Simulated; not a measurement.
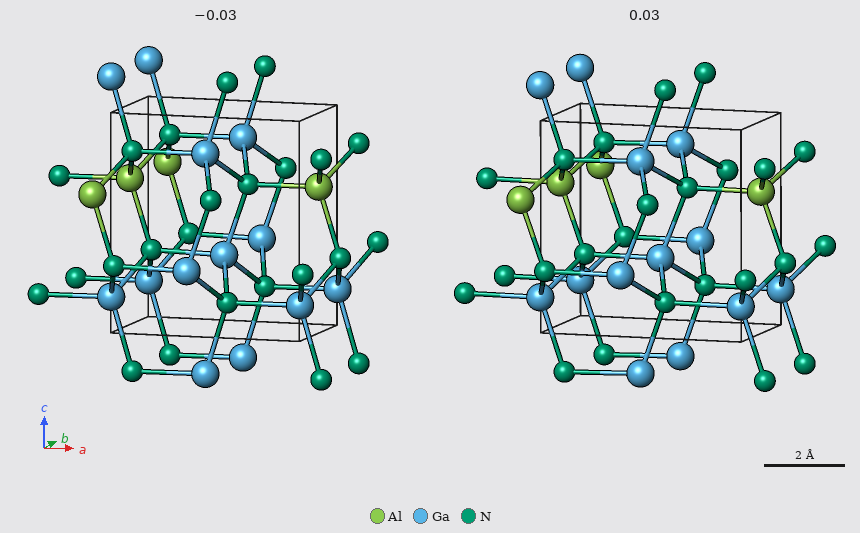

A crystal of AlGa₃N₄ (set up in Pm), under biaxial strain in the a–b plane (c and atoms relaxed), with energies (extrapolated to zero smearing) counted from the relaxed crystal, which is the row at zero. The picture shows the first and the last member. The picture is a ball-and-stick view of the cell of the calculation, seen slightly off an axis.

Computed with an electronic-structure code: DFT r2SCAN, scalar-relativistic, plane waves, PAW. (plane-wave cutoff 500 eV; k-point mesh 6 × 8 × 4; occupations gaussian; smearing width 0.02 eV; no spin polarisation; force threshold 0.008 eV/Å)

| strain | energy (meV/atom) | a (Å) | b (Å) | c (Å) | band gap (eV) |
| --- | --- | --- | --- | --- | --- |
| −0.03 | 26.75 | 4.985 | 3.069 | 5.586 | 3.07 |
| −0.015 | ? | ? | ? | ? | ? |
| 0.0 | 0.00 | 5.139 | 3.163 | 5.477 | 2.89 |
| 0.015 | 6.35 | 5.216 | 3.211 | 5.428 | 2.65 |
| 0.03 | 24.85 | 5.293 | 3.258 | 5.382 | 2.37 |

Estimate the missing row from the others, and compare with the calculation.

Answer. A parabola through three neighbouring rows (−0.03, 0.0, 0.015) gives, with Lagrange weights, (0.3333)(26.75) + (1.0000)(0.00) + (−0.3333)(6.35) = 6.80 meV/atom. The calculation gives 6.58 meV/atom (a = 5.062 Å, b = 3.116 Å, c = 5.530 Å). The estimate is 0.22 meV/atom too high. For the gap a parabola through the rows −0.03, 0.0, 0.015 gives 3.03 eV, and the calculation 2.99 eV (semilocal gaps, lower than measured ones as a rule). From the first member to the last: Ga–N 1.927 → 2.009 Å, Al–N 1.861 → 1.937 Å, Ga–N 1.919 → 1.993 Å.

The whole series:

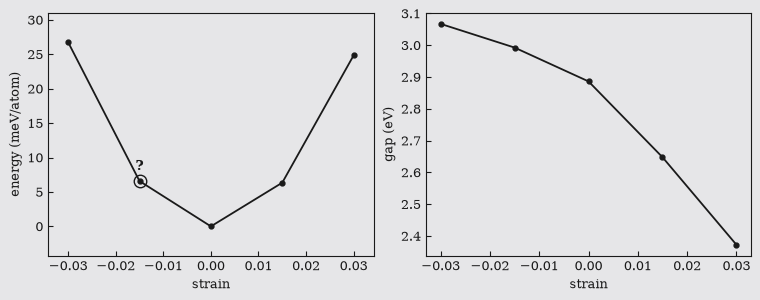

Wall times with 8 atoms in the input, where recorded: r2SCAN single point, 22 s; r2SCAN cell relaxation (4 runs), 98 s to 2.7 min each. They ran on 2 threads of Intel Xeon Platinum 8375C (Ice Lake). Launch command: `dft run input.yaml --threads 2 --pin off --max-ram 5120MiB --backend cpu --events-out ev --progress --plain --runs-dir out`. Each time covers all that its run computed. The hosts were shared, and the program was a development build.
